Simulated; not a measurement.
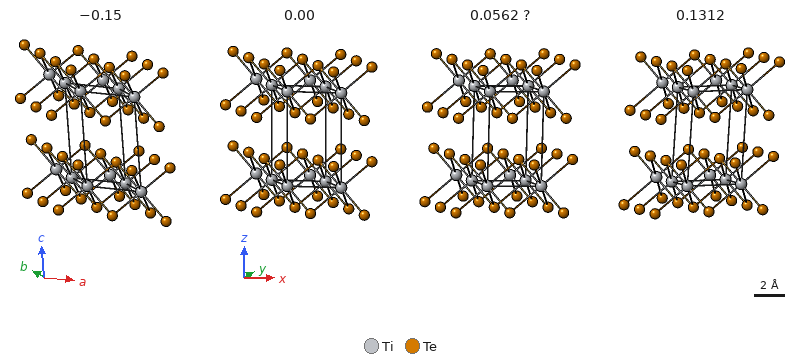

A scan of solid TiTe2 (P-3m1): the cell is strained in shear in the xz plane, with the atoms kept at their fractional coordinates. x, y and z are the Cartesian axes of the input. A ball-and-stick model of the cell of the calculation, repeated 1 × 2 × 1 with one cell outlined, seen slightly off an axis.

Method: DFT PBE, scalar-relativistic, plane waves, PAW. Settings: plane-wave cutoff 420 eV; k-point mesh 12 × 12 × 8; occupations gaussian; smearing width 0.15 eV; no spin polarisation. Energies (free energies at the smearing named) are counted from the cell as listed in its source, which wasn't relaxed.

```csv
engineering shear strain,ΔE (meV/atom)
−0.1500,110.8
−0.0750,27.1
0.0000,0.0
0.0187,1.7
0.0375,6.7
0.0562,?
0.0937,42.5
0.1125,61.5
0.1312,84.2
```

Estimate the missing energy from the other rows, and compare with the calculation.

Answer. A straight line between the two neighbours gives 18.6 meV/atom. A cubic through the four nearest rows (0.0187, 0.0375, 0.0937, 0.1125) gives, with Lagrange weights, (−0.2985)(1.7) + (0.9991)(6.7) + (0.4982)(42.5) + (−0.1988)(61.5) = 15.1 meV/atom. The calculation gives 15.2 meV/atom, so the cubic is 0.1 meV/atom too low and the straight line 3.4 meV/atom too high, as the curve bends upwards here.

The whole profile:

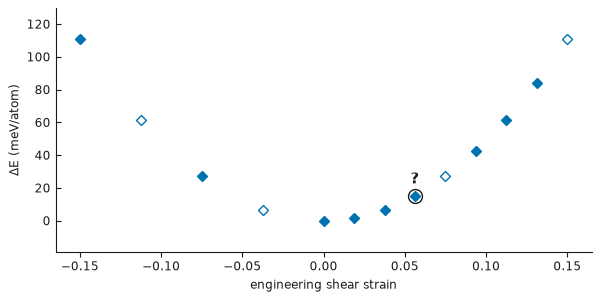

Limits of the set-up: without a dispersion correction the spacing of layers or molecules that only dispersion holds together is unreliable.

Cost: 9 of the runs behind this (PBE single point; inputs of 3 atoms) took 16 to 78 s of wall time each (median 48 s), on one thread of Arm Neoverse V2 or virtual AMD Turin (Zen 5). Launch command: `dft run input.yaml --threads 1 --pin off --max-ram 2560MiB --backend cpu --events-out ev --progress --plain --runs-dir out`. The hosts were shared, and the program was a development build.
